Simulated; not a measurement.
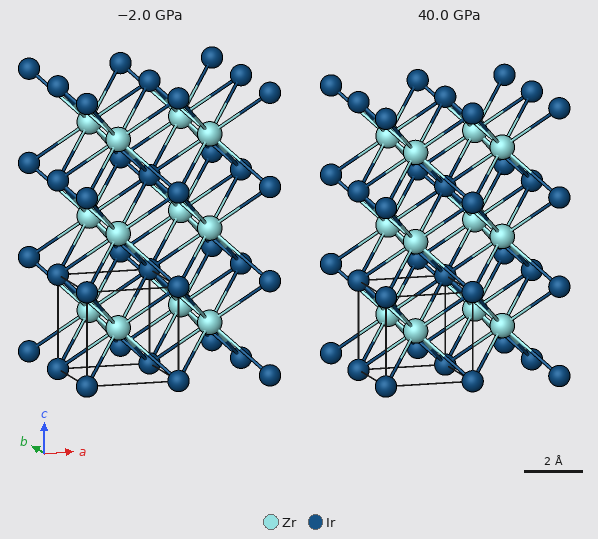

Solid ZrIr (set up in Pm-3m), relaxed (cell and atoms) at several target pressures. The picture shows the first and the last member. Style: ball-and-stick. Shown: the cell of the calculation, repeated 2 × 2 × 3 with one cell outlined, slightly off an axis.

Computed with an electronic-structure code: DFT PBE, scalar-relativistic, plane waves, PAW. Settings: plane-wave cutoff 420 eV; k-point mesh 12 × 12 × 12 at −2.0 to 20.0, 14 × 14 × 14 at 40.0 GPa; occupations gaussian; smearing width 0.1 eV; no spin polarisation; cell and atoms relaxed; force threshold 0.008 eV/Å.

```csv
pressure (GPa),volume (Å³/atom),a (Å)
−2.0,18.244,3.317
0.0,18.042,3.305
2.0,17.858,3.293
5.0,17.593,3.277
10.0,17.206,3.253
20.0,?,?
40.0,15.510,3.142
```

Q: Fill in the missing row.

A: Murnaghan's form V = V₀(1 + B′P/B₀)^(−1/B′), with V₀ = 18.042 Å³ from the row at zero pressure, fits the other rows with B₀ = 189 GPa and B′ = 4.20 (largest miss 0.006 Å³). At 20.0 GPa it gives 18.042 × (1 + 4.20 × 20.0/189)^(−1/4.20) = 16.530 Å³ per atom. The calculation gives 16.538 Å³/atom (a = 3.210 Å). The estimate is 0.008 Å³/atom too low. From the first member to the last: Zr–Zr 3.317 → 3.142 Å, Ir–Zr 2.872 → 2.721 Å.

The whole series:

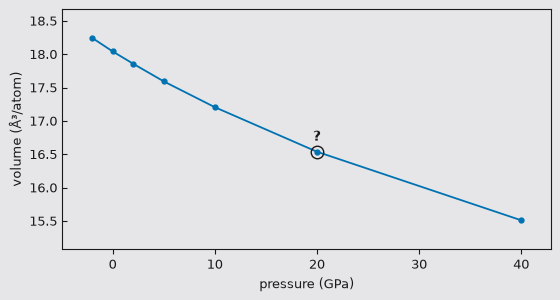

Cost: 7 of the runs behind this (inputs of 2 atoms) needed 5.8 to 15 s of wall time each (median 12 s), on one thread of Arm Neoverse V2 (where recorded). For example: PBE cell relaxation, 13 s. Launch command of the longest: `dft run input.yaml --threads 1 --pin off --max-ram 1331MiB --backend cpu --events-out ev --progress --plain --runs-dir out`. Some hosts were shared, and the program was a development build.
